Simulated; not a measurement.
Given this structure:

```
Mo Pt
1.0
     2.82147    0.00000    0.00000
    -1.41074    2.44347    0.00000
     0.00000    0.00000    4.52709
Mo Pt
1 1
Direct
  0.66667 0.33333 0.00000
  0.33333 0.66667 0.50000
```

Q: What would you see if this were drawn?

A: The formula is MoPt. The atoms follow space group P-6m2 (No. 187); the Bravais lattice is primitive hexagonal. With Z = 1, the cell contains 1 Mo, 1 Pt. Mo is coordinated by six Mo and six Pt in an anticuboctahedral arrangement (2.82 Å to Mo, 2.79 Å to Pt). Each Pt atom is coordinated by six Mo and six Pt in an anticuboctahedral arrangement (2.79 Å to Mo, 2.82 Å to Pt). The bonds build a three-dimensional framework.

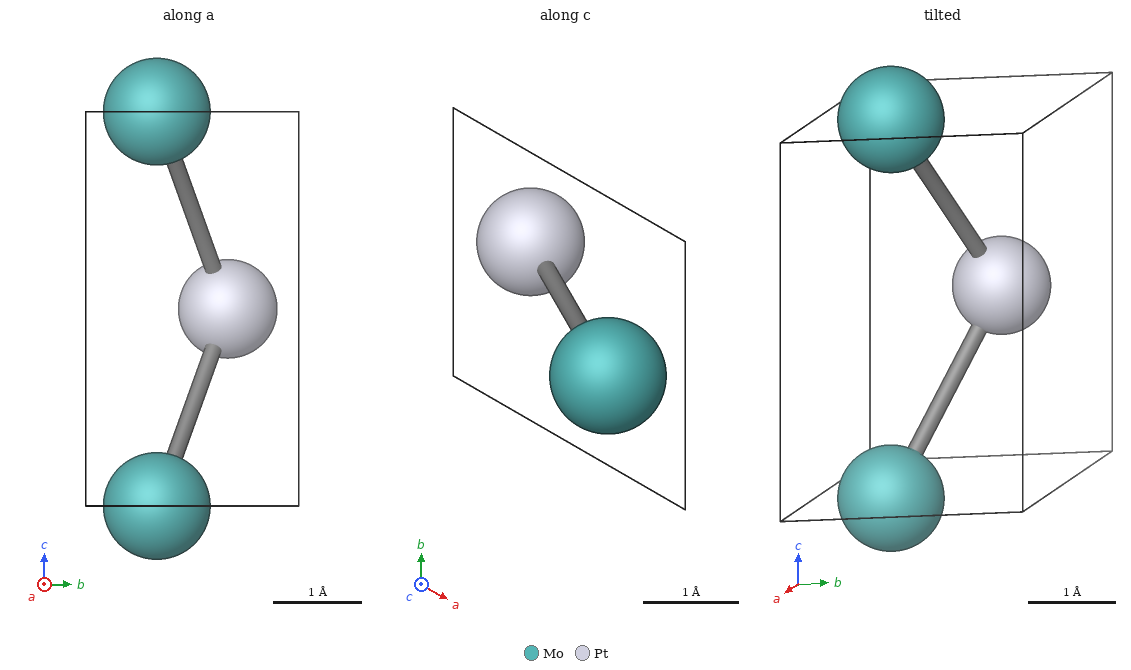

View along the a axis, along the c axis and slightly off an axis, drawn as a ball-and-stick model. The box is the conventional unit cell; atoms on or close to its faces, edges and corners are drawn wherever they repeat. Colours: molybdenum teal, platinum light grey.

The model was built from a structure listed in the Materials Project. Earlier steps of the study may have refined or changed the cell and positions. The program was used for an electronic-structure calculation on it.

At this level of theory the cell isn't at rest (stretched, at -6 GPa), so its distances can differ from those at equilibrium, the more so the softer the solid.

The r2SCAN single point behind this (2 atoms in its input) took 3.6 s on one thread (processor not recorded). The command was `dft run input.yaml --threads 1 --pin off --max-ram 1228MiB --backend cpu --events-out ev --progress --plain --runs-dir out`. The program was a development build.
